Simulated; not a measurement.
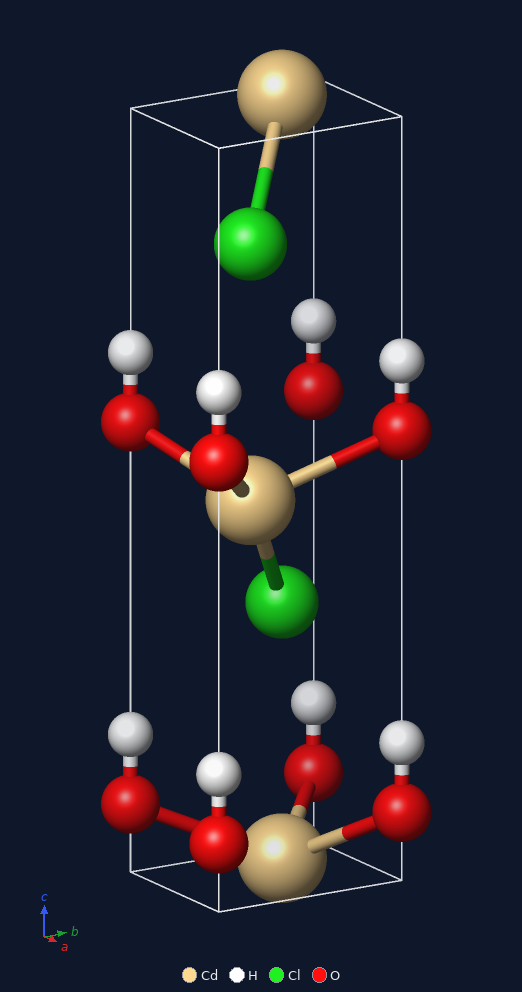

We look at a ball-and-stick model of the crystal slightly off an axis. One conventional unit cell is framed, with atoms on its boundary repeated.

The cell is given by a = 3.66 Å, b = 3.66 Å, c = 10.23 Å, α = 90.00°, β = 90.00°, γ = 120.00°.

Pairs joined by sticks: Cd–Cl up to 3.20 Å, Cd–O up to 2.73 Å, H–O up to 1.27 Å (cut-off distances).

> What is the formula unit?

CdHClO. The cell holds 2 Cd, 2 H, 2 Cl, 2 O, counting shared atoms by their share.

> What is the Hermann-Mauguin symbol of the space group?

P6_3mc (No. 186), with Cd on 2b, H on 2a, Cl on 2b and O on 2a.

> Describe the bonded network.

The contacts within bonding distance build CdHClO layers parallel to (001).

Starting structure: a structure as deposited in the Crystallography Open Database. Earlier steps of the study may have refined or changed the cell and positions. It went into a calculation with the program.

At this level of theory the cell isn't at rest (forces up to 2.6 eV/Å), so its distances can differ from those at equilibrium, the more so the softer the solid.

Cost: the PBE+D3(BJ) single point behind this (8 atoms in its input) needed 5.2 s of wall time on one thread of Intel Xeon at 2.7 GHz, with a peak memory of 0.37 GiB. The command was `dft run input.yaml --threads 1 --pin off --max-ram 2560MiB --backend cpu --events-out ev --progress --plain --runs-dir out`. The host was shared, and the program was a development build.
